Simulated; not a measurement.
## A series of single points on ZnO

System: ZnO (4 atoms in the cell).
Method: DFT r2SCAN, scalar-relativistic, plane waves, PAW, no spin polarisation.

The 7 runs differ only in the geometry, by a shift of atoms along one path in a fixed cell. The shift s is measured from run 4: Zn1 moves along the Cartesian direction (0.71, 0.71, 0.00), and Zn2, O3 and O4 with it in fixed proportion. The structure derives from an entry of the Crystallography Open Database.

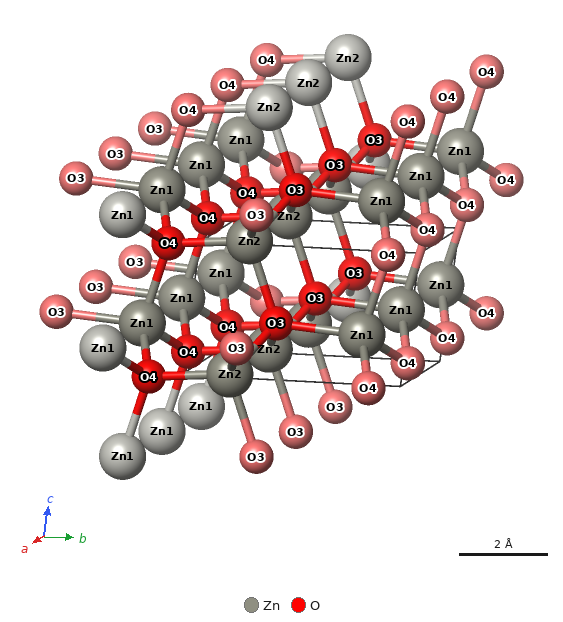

Figure 1. The structure of run 4 (ball-and-stick view of the cell of the calculation, set on other vectors, repeated 3 × 1 × 2, seen slightly off an axis; neighbours outside the cell are drawn fainter; atoms are numbered from 1 in the order of the input). An atom can appear more than once, as a periodic image.

## Input of run 4
```yaml
crystal:
  lattice:
    - [3.2352006039, 0.0, 0.0]
    - [-1.6176003019, 2.8017659094, 0.0]
    - [0.0, 0.0, 5.2114160271]
  atoms:
    - { symbol: Zn, position: [0.2816199216, 0.6288098219, 0.0012360734] }
    - { symbol: Zn, position: [0.7183800784, 0.3711901781, 0.5012360734] }
    - { symbol: O, position: [0.3761010699, 0.6979748227, 0.3808639266] }
    - { symbol: O, position: [0.6238989301, 0.3020251773, 0.8808639266] }
basis:
  ecutwfc: 500
kpoints:
  mp_grid: { grid: [12, 12, 6] }
hamiltonian:
  xc: r2scan
scf:
  occupations: { method: gaussian, width: 0.05 }
output:
  forces: true
  stress: true
  eigenvalues: true
```

Command:
```bash
dft run input.yaml --threads 2 --pin off --max-ram 5120MiB --backend cpu --events-out ev --progress --plain --runs-dir out
```

Run 6 differs from it as follows:
```diff
-    - { symbol: Zn, position: [0.2816199216, 0.6288098219, 0.0012360734] }
-    - { symbol: Zn, position: [0.7183800784, 0.3711901781, 0.5012360734] }
-    - { symbol: O, position: [0.3761010699, 0.6979748227, 0.3808639266] }
-    - { symbol: O, position: [0.6238989301, 0.3020251773, 0.8808639266] }
+    - { symbol: Zn, position: [0.385046745, 0.7045235115, 0.0012360734] }
+    - { symbol: Zn, position: [0.614953255, 0.2954764885, 0.5012360734] }
+    - { symbol: O, position: [0.2905655968, 0.6353585106, 0.3808639266] }
+    - { symbol: O, position: [0.7094344032, 0.3646414894, 0.8808639266] }
```

## Results, with one run withheld

```csv
run,shift s of Zn1 (Å),"free energy per atom, from the lowest run given (meV)",pressure (GPa),gap on the mesh (eV),force along the path (eV/Å)
1,−0.1500,56.01,−2.27,1.22,1.685
2,−0.1125,41.34,−1.83,1.23,1.446
3,−0.0750,28.90,−1.41,1.23,1.209
4,0.0000,10.49,−0.67,1.23,0.763
5,0.0750,0.00,−0.18,1.23,0.364
6,0.3000,?,?,?,?
7,0.3750,28.51,−1.38,1.18,−1.188
```

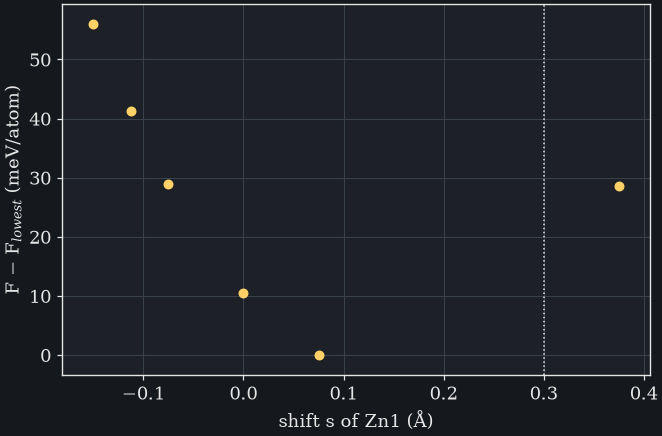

Figure 2. Free energy per atom of the runs given; the dotted line marks run 6.

Fit the runs given and predict run 6.

A cubic polynomial in the coordinate, fitted to the 6 runs given, misses them by at most 0.05 meV per atom. With x = s − 0.0187, it reads F = 7.111 − 164.98 x + 704.92 x² − 205.79 x³ (meV per atom). At run 6 it gives 11.90 meV per atom, and the run itself gives 10.38. The slope of the fit gives a force −dF/ds of −0.731 eV/Å along the path (summed over the atoms that move), and the printed forces give −0.753 eV/Å. The fit has its minimum at s = 0.1424 Å. The gap on the mesh lies between 1.18 eV (run 7) and 1.23 eV (run 3); run 6 has 1.20 eV. These are gaps of this functional on this mesh, which can miss the band edges; they aren't the measured gap.

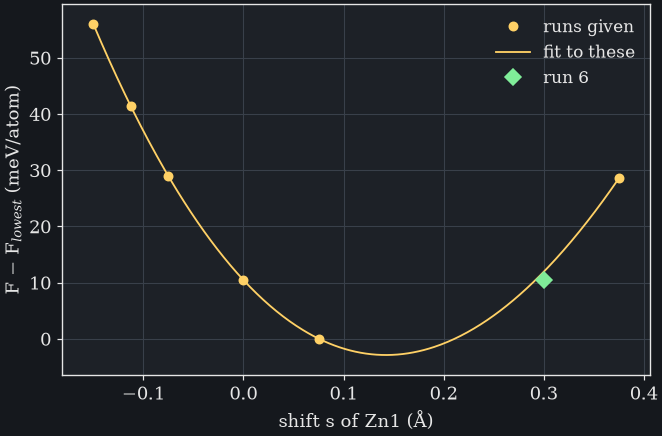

Figure 3. The fit and the withheld run.

## Output, shortened to warnings, some set-up lines, iterations and results (run 6)
```
Basis set: ecut = 500 eV, 1165 PW (Γ), exchange–correlation on 96×96×160 points (64 copies of the dense FFT grid, shifted against one another)
Symmetry: 2 space group operations
k-points: 296 of 864 (time reversal used)
Initial density: superposition of atomic densities (neutral atoms: chi_scale 0, normalization atom), corrected by the library's trained network
[...]
SCF iter   1: F=—  HF=-7789.777467 eV  |F-HF|=—  |Δ(HF+E_count)|=         —  Δρ=2.02e-2  dr2=9.39e-2  dr2_τ=9.88e-2  ethr=1.77e-3  ⟨swp⟩=5.7  Hψ=28534  notcnv=0
SCF iter   2: F=—  HF=-7789.801604 eV  |F-HF|=—  |Δ(HF+E_count)|=   2.41e-2  Δρ=4.94e-3  dr2=9.35e-3  dr2_τ=6.74e-4  ethr=2.61e-4  ⟨swp⟩=2.3  Hψ=14922  notcnv=0
SCF iter   3: F=—  HF=-7789.799011 eV  |F-HF|=—  |Δ(HF+E_count)|=   2.59e-3  Δρ=4.76e-3  dr2=5.36e-3  dr2_τ=2.13e-4  ethr=2.60e-5  ⟨swp⟩=2.0  Hψ=12432  notcnv=0
SCF iter   4: F=—  HF=-7789.797824 eV  |F-HF|=—  |Δ(HF+E_count)|=   1.19e-3  Δρ=5.50e-4  dr2=1.13e-4  dr2_τ=2.65e-5  ethr=1.49e-5  ⟨swp⟩=2.0  Hψ=11179  notcnv=0
SCF iter   5: F=—  HF=-7789.797900 eV  |F-HF|=—  |Δ(HF+E_count)|=   7.66e-5  Δρ=2.94e-4  dr2=2.37e-5  dr2_τ=2.02e-6  ethr=3.14e-7  ⟨swp⟩=2.4  Hψ=11322  notcnv=0
SCF iter   6: F=—  HF=-7789.797924 eV  |F-HF|=—  |Δ(HF+E_count)|=   2.37e-5  Δρ=4.51e-5  dr2=1.08e-6  dr2_τ=1.66e-8  ethr=6.59e-8  ⟨swp⟩=2.0  Hψ=10392  notcnv=0
SCF iter   7: F=—  HF=-7789.797925 eV  |F-HF|=—  |Δ(HF+E_count)|=   6.51e-7  Δρ=1.66e-5  dr2=1.12e-7  dr2_τ=7.40e-9  ethr=3.00e-9  ⟨swp⟩=2.0  Hψ=11285  notcnv=0
SCF iter   8: F=-7789.797925 eV  HF=-7789.797925 eV  |F-HF|=3.64e-8  |Δ(HF+E_count)|=   2.33e-8  Δρ=1.04e-5  dr2=4.89e-8  dr2_τ=3.88e-9  ethr=2.78e-10  ⟨swp⟩=5.2  Hψ=28941  …
SCF 1 converged in 8 iterations: F = -7789.797925 eV  dr2 = 4.89e-8
SCF converged after 8 iterations
Free energy (F): -7789.797925 eV
Harris-Foulkes:  -7789.797925 eV  (|F-HF|=3.64e-8)
Internal energy: -7789.797925 eV  (E = F + TS)
E sigma→0 (E₀):  -7789.797925 eV
Fermi energy:    7.576774 eV
--- Per-component energies (eV) ---
  E_band       = 49.388379
  E_kinetic    = 612.548894
  E_local      = -3998.362024  (includes V_loc(G=0)·N_el)
  E_nonlocal   = 1342.397507
  E_hartree    = 1649.348535
  E_xc         = -392.689172
  E_vxc        = -315.661519  (∫ρ·V_xc dr)
  E_paw        = -4028.924730  (= ΣΔE_a)
  E_vpaw       = -909.369877  (= ΣTr[D̂ρ^β])
  E_aug_tail   = 0.001908  (compensation charges beyond the density's cutoff)
  E_vtau       = 19.144278  (kinetic-family band-sum trace: ∫τ·v_τ [+ j·A + Jᵃ·Aᵃ] dr)
  E_ewald      = -2973.689723
  E_core_change = -0.429119  (= ΣΔE_core)
  E_smearing   = -0.000000  (= −TS)
  E_closure    = 0.000000  (closes the sum)
  Σ components = -7789.797925   (vs F -7789.797925, Δ=0.00e0)
--- Forces (eV/Å), atoms counted from 1 ---
  atom   1  Zn    -0.19668195    -0.22439948     0.09632674
  atom   2  Zn     0.19668195     0.22439948     0.09632674
  atom   3  O      0.08229379     0.05262365    -0.09633534
  atom   4  O     -0.08229379    -0.05262365    -0.09633534
  max |Σ_I F_I| component: 1.72e-5 eV/Å
--- Stress (GPa, compression-positive) ---
       -0.741883      -0.556161       0.000000
       -0.556161      -0.140133       0.000000
        0.000000       0.000000      -1.106204
  P = ⅓ Tr σ = -0.6627 GPa (-6.627 kbar)
```

Timing: 7 timed runs behind this (r2SCAN single point; inputs of 4 atoms) took 59 to 60 s of wall time each (median 59 s), on 2 threads of Arm Neoverse N1. The hosts were shared, so the times are rough. The program was a development build.
